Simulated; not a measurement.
```cif
data_structure
_symmetry_space_group_name_H-M 'P 1'
_symmetry_Int_Tables_number 1
_cell_length_a 7.7948
_cell_length_b 7.7948
_cell_length_c 7.7948
_cell_angle_alpha 60.000
_cell_angle_beta 60.000
_cell_angle_gamma 60.000
_cell_volume 334.89
loop_
_atom_site_label
_atom_site_type_symbol
_atom_site_fract_x
_atom_site_fract_y
_atom_site_fract_z
_atom_site_occupancy
Zn1 Zn 0.99886 0.99923 0.49838 1
Ca1 Ca 0.99962 0.99846 0.00003 1
Ca2 Ca 0.99973 0.49833 0.50033 1
Ca3 Ca 0.99956 0.49876 0.00016 1
Ca4 Ca 0.49947 0.99851 0.50027 1
Ca5 Ca 0.49986 0.99834 0.00034 1
Ca6 Ca 0.49960 0.49862 0.50021 1
Ca7 Ca 0.49967 0.49847 0.00030 1
F1 F 0.13149 0.13038 0.63206 1
F2 F 0.13097 0.12985 0.10614 1
F3 F 0.13133 0.60343 0.63186 1
F4 F 0.13245 0.62088 0.12278 1
F5 F 0.60512 0.13002 0.63169 1
F6 F 0.62210 0.13132 0.12271 1
F7 F 0.62214 0.62085 0.63305 1
F8 F 0.62204 0.62079 0.12274 1
F9 F 0.37641 0.37516 0.87718 1
F10 F 0.37662 0.37530 0.36972 1
F11 F 0.37653 0.86806 0.87719 1
F12 F 0.39821 0.86567 0.36736 1
F13 F 0.86917 0.37531 0.87725 1
F14 F 0.86699 0.39652 0.36753 1
F15 F 0.86666 0.86553 0.89913 1
F16 F 0.86707 0.86595 0.36768 1
```

Spin-polarised.

The calculation used DFT PBE, scalar-relativistic, plane waves, PAW.

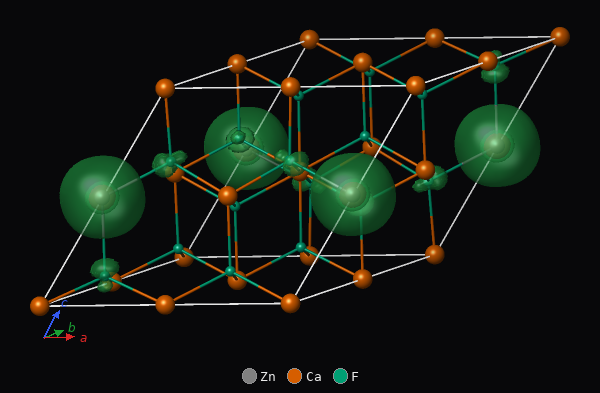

Ca₇ZnF₁₆ (cell charge −1, with a compensating background) (cell with a defect). Isosurfaces of the spin density at +0.03 (green) and −0.03 e/Å³ (red), seen at an oblique angle. Sticks mark near contacts.

In a PAW calculation such maps are meaningful between the atoms, not at the nuclei.

**Where is the spin, and how is it ordered?**

The largest spin moments sit on Zn: +0.4 μB in one cell of 24 atoms: with much of the spin spread outside that site. The cell of the calculation (24 atoms) carries 1.0 μB of net spin moment.

Run time: the PBE relaxation behind this (24 atoms in its input) took 75 s (wall time) on 4 threads of Arm Neoverse V2, with a peak memory of 1.4 GiB. The command was `dft run input.yaml --threads 4 --pin off --max-ram 10240MiB --backend cpu --events-out ev --progress --plain --runs-dir out`. The host was shared with other jobs. The program was a development build.
